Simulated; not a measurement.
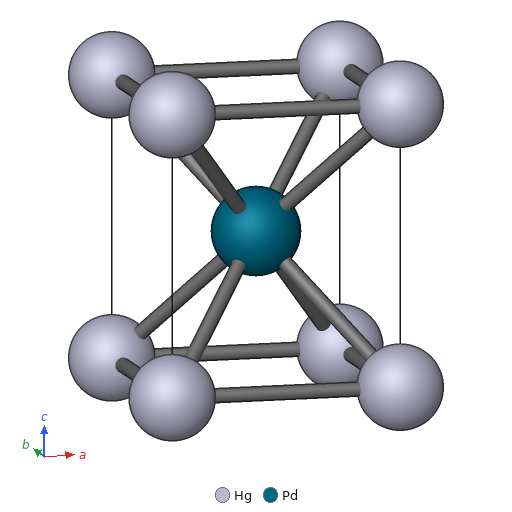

System: HgPd, space group P4/mmm (No. 123). The picture shows the cell.

The given structure:
```yaml
crystal:
  lattice:
    - [3.02995, 0.00000, 0.00000]
    - [0.00000, 3.02995, 0.00000]
    - [0.00000, 0.00000, 3.69200]
  atoms:
    - { symbol: Hg, position: [0.00000, 0.00000, 0.00000] }
    - { symbol: Pd, position: [0.50000, 0.50000, 0.50000] }
```

How it was computed, with an electronic-structure code: one atom of a crystal moved over a plane, all else fixed, by plane-wave density functional theory with PAW datasets, free energies less that of the undisturbed cell. Level: PBEsol, no spin polarisation.

- wave cutoff: 420 eV
- k mesh: 16×16×14
- occupations: Gaussian
- smearing width: 0.15 eV
- k shift: (0, 0, 0) (mesh steps)
- start: as given
- moved atom: 1
- direction 1: (0, 1, 0) (Cartesian unit vector)
- direction 2: (0, 0, 1) (Cartesian unit vector)

Describe the result: the map of the energy change over displacement d2 and displacement d1. The grid: displacement d2 −0.45, −0.225, 0, 0.225, 0.45 Å; displacement d1 −0.45, −0.225, 0, 0.225, 0.45 Å.

At the origin the energy is lower than all eight neighbouring grid points, so a minimum lies at or close to the given structure. The energy change is least, 0.00 eV/cell, at displacement d2 of 0 Å and displacement d1 of 0 Å, and largest, 1.75 eV/cell, at displacement d2 of −0.45 Å and displacement d1 of −0.45 Å (and at equivalent points). Near the origin the softest direction lies along displacement d1; the curvature across the valley is 1.7 times that along it.

Energy change (eV/cell); rows displacement d1 (Å), columns displacement d2 (Å):
|  | −0.45 | −0.225 | 0 | 0.225 | 0.45 |
| --- | --- | --- | --- | --- | --- |
| −0.45 | 1.75 | 0.73 | 0.41 | 0.73 | 1.75 |
| −0.225 | 1.01 | 0.32 | 0.11 | 0.32 | 1.01 |
| 0 | 0.76 | 0.18 | 0.00 | 0.18 | 0.76 |
| 0.225 | 1.01 | 0.32 | 0.11 | 0.32 | 1.01 |
| 0.45 | 1.75 | 0.73 | 0.41 | 0.73 | 1.75 |

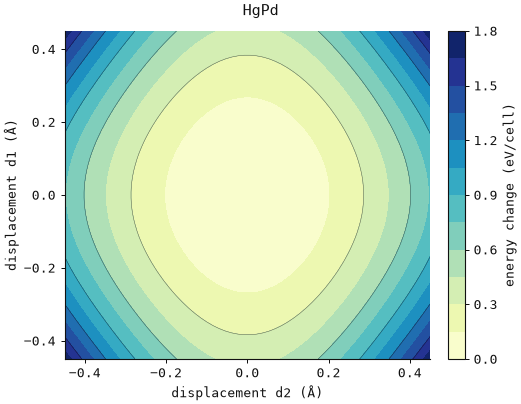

Limits of the calculation: reference crystal is not relaxed.

Timing: 9 of the runs behind this (PBEsol single point; inputs of 2 atoms) took 14 to 89 s of wall time each (median 42 s), on one thread of Arm Neoverse V1. Launch command: `dft run input.yaml --threads 1 --pin off --max-ram 2560MiB --backend cpu --events-out ev --progress --plain --runs-dir out`. The hosts were shared, and the program was a development build.
